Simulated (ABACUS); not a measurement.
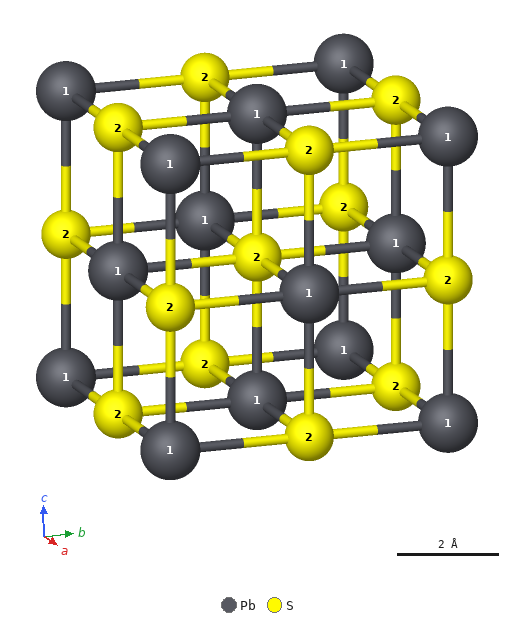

*The structure as given in the input (ball-and-stick view of the cell 4 times as large as that of the calculation, set on its symmetry axes, seen slightly off an axis; atoms are numbered from 1 in the order of the input).*

Near neighbours in the crystal (not all of them lie inside the picture): Pb has 6 S at 2.97 Å; S has 6 Pb at 2.97 Å.

**Geometry relaxation, with input and output: PbS (part 1 of 2)**

System: PbS (Fm-3m, 2 atoms in the cell).
Method: Kohn-Sham DFT of a periodic cell, TASK, SG15 ONCV 1.2 PBE (ABACUS 3.10.1).

The structure derives from an entry of the Crystallography Open Database. The run did not end well.

Output
```
ABACUS v3.10.1

               Atomic-orbital Based Ab-initio Computation at UStc

 ------------------------------------------------------------------------------------

 READING GENERAL INFORMATION
                           global_out_dir = OUT.PbS/
                           global_in_card = INPUT
                               pseudo_dir = ./
                              orbital_dir =
                                    DSIZE = 4
                                    GSIZE = 1

 READING UNITCELL INFORMATION
                                    ntype = 2
                  lattice constant (Bohr) = 1.88973
              lattice constant (Angstrom) = 1

 READING ATOM TYPE 1
                               atom label = Pb
                      L=0, number of zeta = 1
                      L=1, number of zeta = 1
                      L=2, number of zeta = 1
             number of atom for this type = 1

 READING ATOM TYPE 2
                               atom label = S
                      L=0, number of zeta = 1
                      L=1, number of zeta = 1
                      L=2, number of zeta = 1
             number of atom for this type = 1

                        TOTAL ATOM NUMBER = 2
DIRECT COORDINATES
    atom                   x                   y                   z     mag                  vx                  vy                  vz
taud_Pb1            0.0000000000        0.0000000000        0.0000000000  0.0000        0.0000000000        0.0000000000        0.0000000000
taud_S1            0.5000000000        0.5000000000        0.5000000000  0.0000        0.0000000000        0.0000000000        0.0000000000

                          Volume (Bohr^3) = 1168.92
                             Volume (A^3) = 173.215

 Lattice vectors: (Cartesian coordinate: in unit of a_0)
             +6.25702                  +0                  +0
             +3.12851            +5.41874                  -0
             +3.12851            +1.80625            +5.10883
 Reciprocal vectors: (Cartesian coordinate: in unit of 2 pi/a_0)
            +0.159821          -0.0922724          -0.0652465
                   -0           +0.184545          -0.0652465
                   -0                  +0           +0.195739
 The esolver type has been set to : ksdft_pw

                PAO radial cut off (Bohr) = 10

 Read in pseudopotential file is Pb_ONCV_PBE-1.2.upf
                     pseudopotential type = NC
          exchange-correlation functional = PBE
                 nonlocal core correction = 0
                        valence electrons = 14
                                     lmax = 3
                           number of zeta = 0
                     number of projectors = 8
                           L of projector = 0
                           L of projector = 0
                           L of projector = 1
                           L of projector = 1
                           L of projector = 2
                           L of projector = 2
                           L of projector = 3
                           L of projector = 3
 XC functional updated to : MGGA_X_TASK+LDA_C_PW
          exchange-correlation functional = MGGA_X_TASK+LDA_C_PW
                PAO radial cut off (Bohr) = 10

 Read in pseudopotential file is S_ONCV_PBE-1.2.upf
                     pseudopotential type = NC
          exchange-correlation functional = PBE
                 nonlocal core correction = 0
                        valence electrons = 6
                                     lmax = 1
                           number of zeta = 0
                     number of projectors = 4
                           L of projector = 0
                           L of projector = 0
                           L of projector = 1
                           L of projector = 1
 XC functional updated to : MGGA_X_TASK+LDA_C_PW
          exchange-correlation functional = MGGA_X_TASK+LDA_C_PW
     initial pseudo atomic orbital number = 0

 SETUP THE ELECTRONS NUMBER
            electron number of element Pb = 14
      total electron number of element Pb = 14
             electron number of element S = 6
       total electron number of element S = 6
            AUTOSET number of electrons:  = 20
                           occupied bands = 10
                                   NBANDS = 14
                                   NLOCAL = 18

%%%%%%%%%%%%%%%%%%%%%%%%%%%%%%%%%%%%%%%%%%%%%%%%%%%%%%%%%%%%%%%%%%%%%%%%%%%%%%%%%%%%%%%%%%%%%%%%%%%%%%%%%%
 Warning: the number of valence electrons in pseudopotential > 4 for Pb: [Xe] 4f14 5d10 6s2 6p2
 Pseudopotentials with additional electrons can yield (more) accurate outcomes, but may be less efficient.
 If you're confident that your chosen pseudopotential is appropriate, you can safely ignore this warning.
%%%%%%%%%%%%%%%%%%%%%%%%%%%%%%%%%%%%%%%%%%%%%%%%%%%%%%%%%%%%%%%%%%%%%%%%%%%%%%%%%%%%%%%%%%%%%%%%%%%%%%%%%%

 SETUP THE PLANE WAVE BASIS
 energy cutoff for charge/potential (unit:Ry) = 292
            fft grid for charge/potential = [ 72, 72, 72 ]
                        fft grid division = [ 1, 1, 1 ]
        big fft grid for charge/potential = [ 72, 72, 72 ]
                                     nbxx = 373248
                                     nrxx = 373248

 SETUP PLANE WAVES FOR CHARGE/POTENTIAL
                    number of plane waves = 98549
                         number of sticks = 2815

 PARALLEL PW FOR CHARGE/POTENTIAL
     PROC   COLUMNS(POT)             PW
        1           2815          98549
 --------------- sum -------------------
        1           2815          98549
                            number of |g| = 692
                                  max |g| = 26.4111
                                  min |g| = 0

----------- Double Check Mixing Parameters Begin ------------
mixing_type: broyden
mixing_beta: 0.7
mixing_gg0: 1
mixing_gg0_min: 0.1
mixing_ndim: 8
----------- Double Check Mixing Parameters End ------------

 LATTICE VECTORS: (CARTESIAN COORDINATE: IN UNIT OF A0)
             +6.25702                  +0                  +0
             +3.12851            +5.41874                  -0
             +3.12851            +1.80625            +5.10883
                       right hand lattice = 1
                                   NORM_A = 6.25702
                                   NORM_B = 6.25702
                                   NORM_C = 6.25702
                           ALPHA (DEGREE) = 60
                           BETA  (DEGREE) = 60
                           GAMMA (DEGREE) = 60

 The lattice vectors have been changed (STRU_SIMPLE.cif)

(for optimal symmetric configuration:)
                             BRAVAIS TYPE = 3
                     BRAVAIS LATTICE NAME = 03. Cubic F (face-centered)
                                    ibrav = 3
                                    IBRAV = 3
                                  BRAVAIS = FACE CENTERED CUBIC
                       LATTICE CONSTANT A = 8.84876
Original cell was already a primitive cell.
                        ROTATION MATRICES = 48
              PURE POINT GROUP OPERATIONS = 48
                   SPACE GROUP OPERATIONS = 48
                              POINT GROUP = O_h
               POINT GROUP IN SPACE GROUP = O_h

 SETUP K-POINTS
                                    nspin = 1
                   Input type of k points = Monkhorst-Pack(Gamma)
                                   nkstot = 125
                       right hand lattice = 1
(for reciprocal lattice: )
                             BRAVAIS TYPE = 2
                     BRAVAIS LATTICE NAME = 02. Cubic I (body-centered)
                                    ibrav = 2
                       right hand lattice = 1
(for k-lattice: )
                             BRAVAIS TYPE = 2
                     BRAVAIS LATTICE NAME = 02. Cubic I (body-centered)
                                    ibrav = 2
                       right hand lattice = 1
                        ROTATION MATRICES = 48
                               nkstot_ibz = 10
K-POINTS REDUCTION ACCORDING TO SYMMETRY
     IBZ    DIRECT_X    DIRECT_Y    DIRECT_Z  WEIGHT  ibz2bz
       1  0.00000000  0.00000000  0.00000000  0.0080       0
       2  0.20000000  0.20000000  0.20000000  0.0640       1
       3  0.40000000  0.40000000  0.40000000  0.0640       2
       4  0.20000000  0.20000000  0.00000000  0.0480       6
       5  0.40000000  0.40000000  0.20000000  0.1920       7
       6 -0.40000000  0.40000000  0.40000000  0.1920       8
       7  0.40000000  0.20000000  0.20000000  0.0960       9
       8  0.40000000  0.40000000  0.00000000  0.0480      12
       9 -0.20000000  0.40000000  0.40000000  0.0960      13
      10 -0.40000000  0.40000000  0.20000000  0.1920      38

                               nkstot now = 10
[... K-POINTS DIRECT COORDINATES: 10 rows ...]

           k-point number in this process = 3
       minimum distributed K point number = 2
[... stars of the k points ...]

[... K-POINTS CARTESIAN COORDINATES: 3 rows ...]

[... K-POINTS DIRECT COORDINATES: 3 rows ...]

 SETUP PLANE WAVES FOR WAVE FUNCTIONS
     energy cutoff for wavefunc (unit:Ry) = 73
              fft grid for wave functions = [ 72, 72, 72 ]
                    number of plane waves = 13539
                         number of sticks = 745

 PARALLEL PW FOR WAVE FUNCTIONS
     PROC   COLUMNS(POT)             PW
        1            745          13539
 --------------- sum -------------------
        1            745          13539

 SETUP NONLOCAL PSEUDOPOTENTIALS IN PLANE WAVE BASIS
 Pb non-local projectors:
 projector 1 L=0
 projector 2 L=0
 projector 3 L=1
 projector 4 L=1
 projector 5 L=2
 projector 6 L=2
 projector 7 L=3
 projector 8 L=3
 S non-local projectors:
 projector 1 L=0
 projector 2 L=0
 projector 3 L=1
 projector 4 L=1
      TOTAL NUMBER OF NONLOCAL PROJECTORS = 40

 Init Non-Local PseudoPotential table :
 Init Non-Local-Pseudopotential done.

                                     npwx = 12339

 -------------------------------------------
 SELF-CONSISTENT
 -------------------------------------------

                                 init_chg = atomic

 PW ALGORITHM --------------- ION=   1  ELEC=   1--------------------------------

 Density error is 0.968191225713
                          Error Threshold = 0.01
----------------------------------------------------------
     Energy           Rydberg                 eV
----------------------------------------------------------
 E_KohnSham     -129.0655593949      -1756.0270233281
 E_Harris       -133.6251068530      -1818.0628490597
 E_Fermi        -0.0268183434        -0.3648822814
----------------------------------------------------------

 PW ALGORITHM --------------- ION=   1  ELEC=   2--------------------------------

 Density error is 6.39539724042
                          Error Threshold = 0.00484095612856
----------------------------------------------------------
     Energy           Rydberg                 eV
----------------------------------------------------------
 E_KohnSham     -128.7490424026      -1751.7205887187
 E_Harris       -120.2530122557      -1636.1261683419
 E_Fermi        0.0541667290         0.7369761568
----------------------------------------------------------

 PW ALGORITHM --------------- ION=   1  ELEC=   3--------------------------------

 Density error is 0.480574311787
                          Error Threshold = 0.00484095612856
----------------------------------------------------------
     Energy           Rydberg                 eV
----------------------------------------------------------
 E_KohnSham     -129.8347876872      -1766.4929111656
 E_Harris       -131.7904124031      -1793.1005504520
 E_Fermi        -0.0077566523        -0.1055346682
----------------------------------------------------------

 PW ALGORITHM --------------- ION=   1  ELEC=   4--------------------------------

 Density error is 0.229791637595
                          Error Threshold = 0.00240287155893
----------------------------------------------------------
     Energy           Rydberg                 eV
----------------------------------------------------------
 E_KohnSham     -129.9887757909      -1768.5880268006
 E_Harris       -131.8139076133      -1793.4202191865
 E_Fermi        -0.0145501516        -0.1979649682
----------------------------------------------------------

 PW ALGORITHM --------------- ION=   1  ELEC=   5--------------------------------

 Density error is 1.36226677237
                          Error Threshold = 0.00114895818797
----------------------------------------------------------
     Energy           Rydberg                 eV
----------------------------------------------------------
 E_KohnSham     -129.8238223052      -1766.3437194898
 E_Harris       -125.7276828652      -1710.6128833042
 E_Fermi        -0.0092755316        -0.1262000811
----------------------------------------------------------

 PW ALGORITHM --------------- ION=   1  ELEC=   6--------------------------------

 Density error is 0.124509193593
                          Error Threshold = 0.00114895818797
----------------------------------------------------------
     Energy           Rydberg                 eV
----------------------------------------------------------
 E_KohnSham     -129.9661785523      -1768.2805755973
 E_Harris       -131.4566919440      -1788.5600506696
 E_Fermi        -0.0183949353        -0.2502759338
----------------------------------------------------------

 PW ALGORITHM --------------- ION=   1  ELEC=   7--------------------------------

 Density error is 0.131719864233
                          Error Threshold = 0.000622545967963
----------------------------------------------------------
     Energy           Rydberg                 eV
----------------------------------------------------------
 E_KohnSham     -129.9492702618      -1768.0505265029
 E_Harris       -131.3892556653      -1787.6425330268
 E_Fermi        -0.0191697004        -0.2608171546
----------------------------------------------------------

 PW ALGORITHM --------------- ION=   1  ELEC=   8--------------------------------

 Density error is 0.0790077380624
                          Error Threshold = 0.000622545967963
----------------------------------------------------------
     Energy           Rydberg                 eV
----------------------------------------------------------
 E_KohnSham     -129.9713056010      -1768.3503326733
 E_Harris       -131.1007843526      -1783.7176794652
 E_Fermi        -0.0158127308        -0.2151432392
----------------------------------------------------------

 PW ALGORITHM --------------- ION=   1  ELEC=   9--------------------------------

 Density error is 0.0129669872264
                          Error Threshold = 0.000395038690312
----------------------------------------------------------
     Energy           Rydberg                 eV
----------------------------------------------------------
 E_KohnSham     -129.9761077003      -1768.4156685860
 E_Harris       -130.4471412155      -1774.8244083410
 E_Fermi        -0.0150606492        -0.2049106442
----------------------------------------------------------

 PW ALGORITHM --------------- ION=   1  ELEC=  10--------------------------------

 Density error is 0.000254867881065
                          Error Threshold = 6.4834936132e-05
----------------------------------------------------------
     Energy           Rydberg                 eV
----------------------------------------------------------
 E_KohnSham     -129.9655884059      -1768.2725462428
 E_Harris       -130.0570437122      -1769.5168595207
 E_Fermi        -0.0129675733        -0.1764328859
----------------------------------------------------------

 PW ALGORITHM --------------- ION=   1  ELEC=  11--------------------------------

 Density error is 9.155123974e-05
                          Error Threshold = 1.27433940533e-06
----------------------------------------------------------
     Energy           Rydberg                 eV
----------------------------------------------------------
 E_KohnSham     -129.9654769115      -1768.2710292841
 E_Harris       -129.9861797797      -1768.5527062564
 E_Fermi        -0.0127504335        -0.1734785478
----------------------------------------------------------

 PW ALGORITHM --------------- ION=   1  ELEC=  12--------------------------------

 Density error is 7.90196667933e-05
                          Error Threshold = 4.577561987e-07
----------------------------------------------------------
     Energy           Rydberg                 eV
----------------------------------------------------------
 E_KohnSham     -129.9673928098      -1768.2970964179
 E_Harris       -129.9329584662      -1767.8285931383
 E_Fermi        -0.0129096961        -0.1756454264
----------------------------------------------------------
```

File opt.log
```
       Step          Energy          fmax
LBFGS:    0    -1771.770916       21.768562
LBFGS:    1    -1771.732300       15.756256
LBFGS:    2    -1770.795091       11.981820
LBFGS:    3    -1769.542540        9.947515
LBFGS:    4    -1768.325679        9.095263
LBFGS:    5    -1767.340989        8.854980
LBFGS:    6    -1766.651339        8.915876
LBFGS:    7    -1767.340989        8.854980
```

The TASK cell relaxation behind this (2 atoms in its input) was stopped at its time limit.
